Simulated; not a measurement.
**Two runs on GeSe**

System: GeSe (P1, 8 atoms in the cell).
Method of run A: DFT LDA, scalar-relativistic, plane waves, PAW, no spin polarisation.

The structure derives from an entry of the Crystallography Open Database. Text and figures count atoms from 1; the logs count them from 0 in places.

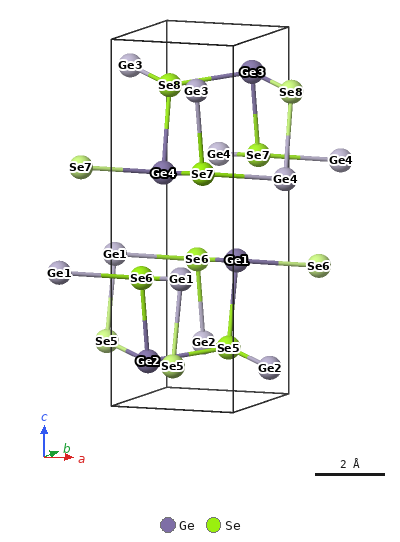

Figure 1. The input geometry (ball-and-stick view of the cell of the calculation, set on other vectors, seen slightly off an axis; neighbours outside the cell are drawn fainter; atoms are numbered from 1 in the order of the input).

**Input file, run A**
```yaml
crystal:
  lattice:
    - [10.833, 0.0, 0.0]
    - [0.0, 3.8355, 0.0]
    - [0.0, 0.0, 4.3954]
  atoms:
    - { symbol: Ge, position: [0.37899, 0.75, 0.6113] }
    - { symbol: Ge, position: [0.12101, 0.25, 0.1113] }
    - { symbol: Ge, position: [0.87899, 0.75, 0.8887] }
    - { symbol: Ge, position: [0.62101, 0.25, 0.3887] }
    - { symbol: Se, position: [0.1447731329, 0.7161265773, 0.539176239] }
    - { symbol: Se, position: [0.3535, 0.25, 0.9976] }
    - { symbol: Se, position: [0.6465, 0.75, 0.0024] }
    - { symbol: Se, position: [0.8535, 0.25, 0.5024] }
basis:
  ecutwfc: 420
kpoints:
  mp_grid: { grid: [4, 8, 6] }
hamiltonian:
  xc: lda
scf:
  occupations: { method: gaussian, width: 0.05 }
output:
  forces: true
  stress: true
  eigenvalues: true
```

Command:
```bash
dft run input.yaml --threads 2 --pin off --max-ram 5120MiB --backend cpu --events-out ev --progress --plain --runs-dir out
```

Hardware: 2 threads of Intel Xeon (Sapphire Rapids), 32 GiB of memory available, shared host.

**Output, shortened to warnings, some set-up lines, iterations and results (run A)**
```
Basis set: ecut = 420 eV, 3595 PW (Γ)
Symmetry: 1 space group operations
k-points: 100 of 192 (time reversal used)
Initial density: superposition of atomic densities (neutral atoms: chi_scale 0, normalization atom), corrected by the library's trained network
[...]
SCF iter   1: F=—  HF=-38397.516632 eV  |F-HF|=—  |Δ(HF+E_count)|=         —  Δρ=4.45e-3  dr2=2.10e-2  ethr=1.77e-3  ⟨swp⟩=6.1  Hψ=25349  notcnv=0  defer=33
SCF iter   2: F=—  HF=-38397.507563 eV  |F-HF|=—  |Δ(HF+E_count)|=   9.07e-3  Δρ=2.42e-3  dr2=6.30e-3  ethr=1.75e-5  ⟨swp⟩=2.0  Hψ=10414  notcnv=0  defer=153
SCF iter   3: F=—  HF=-38397.505826 eV  |F-HF|=—  |Δ(HF+E_count)|=   1.74e-3  Δρ=5.53e-4  dr2=3.50e-4  ethr=5.25e-6  ⟨swp⟩=2.0  Hψ=8252  notcnv=0  defer=9
SCF iter   4: F=—  HF=-38397.505652 eV  |F-HF|=—  |Δ(HF+E_count)|=   1.74e-4  Δρ=1.30e-4  dr2=3.21e-5  ethr=2.92e-7  ⟨swp⟩=2.1  Hψ=11342  notcnv=0  defer=9
SCF iter   5: F=—  HF=-38397.505640 eV  |F-HF|=—  |Δ(HF+E_count)|=   1.15e-5  Δρ=5.26e-5  dr2=3.81e-6  ethr=2.68e-8  ⟨swp⟩=2.0  Hψ=12552  notcnv=0  defer=9
SCF iter   6: F=—  HF=-38397.505640 eV  |F-HF|=—  |Δ(HF+E_count)|=   5.55e-7  Δρ=1.10e-5  dr2=4.82e-7  ethr=3.17e-9  ⟨swp⟩=2.0  Hψ=12494  notcnv=0  defer=9
SCF iter   7: F=—  HF=-38397.505640 eV  |F-HF|=—  |Δ(HF+E_count)|=   2.73e-8  Δρ=4.60e-6  dr2=1.16e-7  ethr=8.33e-11  ⟨swp⟩=7.3  Hψ=27745  notcnv=0
SCF iter   8: F=-38397.505640 eV  HF=-38397.505640 eV  |F-HF|=5.01e-9  |Δ(HF+E_count)|=   1.09e-8  Δρ=1.73e-6  dr2=7.90e-9  ethr=8.33e-11  ⟨swp⟩=4.0  Hψ=21001  notcnv=0
SCF 1 converged in 8 iterations: F = -38397.505640 eV  dr2 = 7.90e-9
SCF converged after 8 iterations
Free energy (F): -38397.505640 eV
Harris-Foulkes:  -38397.505640 eV  (|F-HF|=5.01e-9)
Internal energy: -38397.505640 eV  (E = F + TS)
E sigma→0 (E₀):  -38397.505640 eV
Fermi energy:    8.702069 eV
--- Per-component energies (eV) ---
  E_band       = -2116.032925
  E_kinetic    = 915.536217
  E_local      = -18731.750024  (includes V_loc(G=0)·N_el)
  E_nonlocal   = -687.577806
  E_hartree    = 8709.265955
  E_xc         = -714.251580
  E_vxc        = -652.571298  (∫ρ·V_xc dr)
  E_paw        = -15053.621868  (= ΣΔE_a)
  E_vpaw       = -378.200454  (= ΣTr[D̂ρ^β])
  E_aug_tail   = -0.001369  (compensation charges beyond the density's cutoff)
  E_ewald      = -12851.607919
  E_core_change = 16.502754  (= ΣΔE_core)
  E_smearing   = -0.000000  (= −TS)
  E_closure    = -0.000000  (closes the sum)
  Σ components = -38397.505640   (vs F -38397.505640, Δ=0.00e0)
--- Forces (eV/Å), atoms counted from 1 ---
  atom   1  Ge    -0.17009566    -0.01352948     0.06112967
  atom   2  Ge     0.09468809    -0.13838655     0.51407457
  atom   3  Ge    -0.06577998     0.00194353    -0.03783126
  atom   4  Ge     0.03396317    -0.00178328    -0.03867936
  atom   5  Se     0.02572445     0.32372241    -0.79523286
  atom   6  Se     0.08593919    -0.15039676     0.22991139
  atom   7  Se    -0.00016053    -0.00023276     0.02261095
  atom   8  Se    -0.00427990    -0.02133784     0.04401938
  max |Σ_I F_I| component: 2.50e-6 eV/Å
--- Stress (GPa, compression-positive) ---
       -2.247931      -0.257339       0.296396
       -0.257339      -2.342045       0.213206
        0.296396       0.213206      -3.417893
  P = ⅓ Tr σ = -2.6693 GPa (-26.693 kbar)
```

The input of run B differs as follows (lines with − go, lines with + come):
```diff
-  ecutwfc: 420
+  ecutwfc: "550 eV"
+  dispersion: d3bjatm
```

How does run B compare with run A?

The total energies belong to different models, so their difference says nothing on which is more stable or more accurate. The pressure goes from −2.67 to −2.52 GPa. The number of SCF iterations is the same. The plane waves at Γ go from 3595 to 5359. On the same kind of shared host run B took about 1.6 times as long.

**Output, shortened to warnings, some set-up lines, iterations and results (run B)**
```
Warning: the engine holds no damping parameters fitted to this dispersion correction and functional, so the run takes those fitted to pbe (hamiltonian.dispersion, under Limitations)
WARN: dispersion: an atom stands within reach of a switch of its C6 between two reference coordination numbers of its element: through that C6 alone, e_disp changes by 0.025 eV or more while the distances to its neighbours run over a stretch of 0.05 Å that contains this geometry (sites counted from 0 in the run's list of atoms or, in a supercell that it derives, in that cell's: here a list of 8) …
Basis set: ecut = 550 eV, 5359 PW (Γ)
Symmetry: 1 space group operations
k-points: 100 of 192 (time reversal used)
Initial density: superposition of atomic densities (neutral atoms: chi_scale 0, normalization atom), corrected by the library's trained network
[...]
SCF iter   1: F=—  HF=-38400.249575 eV  |F-HF|=—  |Δ(HF+E_count)|=         —  Δρ=4.47e-3  dr2=2.11e-2  ethr=1.77e-3  ⟨swp⟩=6.1  Hψ=25427  notcnv=0  defer=28
SCF iter   2: F=—  HF=-38400.239953 eV  |F-HF|=—  |Δ(HF+E_count)|=   9.62e-3  Δρ=2.42e-3  dr2=6.48e-3  ethr=1.76e-5  ⟨swp⟩=2.0  Hψ=10400  notcnv=0  defer=162
SCF iter   3: F=—  HF=-38400.238114 eV  |F-HF|=—  |Δ(HF+E_count)|=   1.84e-3  Δρ=6.35e-4  dr2=4.44e-4  ethr=5.40e-6  ⟨swp⟩=2.0  Hψ=8251  notcnv=0  defer=12
SCF iter   4: F=—  HF=-38400.237907 eV  |F-HF|=—  |Δ(HF+E_count)|=   2.07e-4  Δρ=1.29e-4  dr2=2.92e-5  ethr=3.70e-7  ⟨swp⟩=2.0  Hψ=10645  notcnv=0  defer=12
SCF iter   5: F=—  HF=-38400.237897 eV  |F-HF|=—  |Δ(HF+E_count)|=   1.04e-5  Δρ=5.14e-5  dr2=3.90e-6  ethr=2.43e-8  ⟨swp⟩=2.0  Hψ=12552  notcnv=0  defer=12
SCF iter   6: F=—  HF=-38400.237896 eV  |F-HF|=—  |Δ(HF+E_count)|=   5.23e-7  Δρ=1.15e-5  dr2=4.59e-7  ethr=3.25e-9  ⟨swp⟩=2.0  Hψ=12452  notcnv=0  defer=12
SCF iter   7: F=—  HF=-38400.237896 eV  |F-HF|=—  |Δ(HF+E_count)|=   1.60e-8  Δρ=4.65e-6  dr2=1.22e-7  ethr=8.33e-11  ⟨swp⟩=7.5  Hψ=25213  notcnv=0
SCF iter   8: F=-38400.237896 eV  HF=-38400.237896 eV  |F-HF|=4.09e-9  |Δ(HF+E_count)|=   1.32e-8  Δρ=1.60e-6  dr2=7.05e-9  ethr=8.33e-11  ⟨swp⟩=3.3  Hψ=19343  notcnv=0
SCF 1 converged in 8 iterations: F = -38400.237896 eV  dr2 = 7.05e-9
SCF converged after 8 iterations
Free energy (F): -38400.237896 eV
Harris-Foulkes:  -38400.237896 eV  (|F-HF|=4.09e-9)
Internal energy: -38400.237896 eV  (E = F + TS)
E sigma→0 (E₀):  -38400.237896 eV
Fermi energy:    8.701736 eV
--- Per-component energies (eV) ---
  E_band       = -2116.546027
  E_kinetic    = 915.307821
  E_local      = -18732.433153  (includes V_loc(G=0)·N_el)
  E_nonlocal   = -686.299959
  E_hartree    = 8709.883296
  E_xc         = -714.198233
  E_vxc        = -652.504703  (∫ρ·V_xc dr)
  E_paw        = -15054.669586  (= ΣΔE_a)
  E_vpaw       = -380.383090  (= ΣTr[D̂ρ^β])
  E_aug_tail   = -0.000719  (compensation charges beyond the density's cutoff)
  E_ewald      = -12851.607919
  E_disp       = -2.722198  (pairwise vdW)
  E_core_change = 16.502754  (= ΣΔE_core)
  E_smearing   = -0.000000  (= −TS)
  E_closure    = 0.000000  (closes the sum)
  Σ components = -38400.237896   (vs F -38400.237896, Δ=0.00e0)
--- Forces (eV/Å), atoms counted from 1 ---
  atom   1  Ge    -0.22990749    -0.00854625     0.08601855
  atom   2  Ge     0.13844652    -0.10621495     0.54338458
  atom   3  Ge    -0.14069653     0.00623985    -0.05611989
  atom   4  Ge     0.09071869    -0.00175862    -0.07193018
  atom   5  Se     0.05873100     0.28493755    -0.82716389
  atom   6  Se     0.08496558    -0.15218468     0.20788968
  atom   7  Se    -0.00764380    -0.00024660     0.04969444
  atom   8  Se     0.00538396    -0.02222656     0.06823093
  max |Σ_I F_I| component: 4.23e-6 eV/Å
--- Stress (GPa, compression-positive) ---
       -2.216857      -0.265377       0.256902
       -0.265377      -2.195643       0.060208
        0.256902       0.060208      -3.138250
  P = ⅓ Tr σ = -2.5169 GPa (-25.169 kbar)
```

**The two runs side by side**

| quantity | run A | run B |
| --- | --- | --- |
| outcome | converged | converged |
| free energy per atom (eV) | −4799.6882 | −4800.0297 |
| gap on the mesh (eV) | 0.57 | 0.57 |
| pressure (GPa) | −2.67 | −2.52 |
| largest force (eV/Å) | 0.859 | 0.877 |
| SCF iterations | 8 | 8 |
| irreducible k-points | 100 | 100 |
| plane waves at Γ | 3595 | 5359 |
| wall time (shared host) | 52 s | 80 s |

For run B: Warnings: the dispersion correction has no parameters fitted for this combination and takes those fitted for PBE.
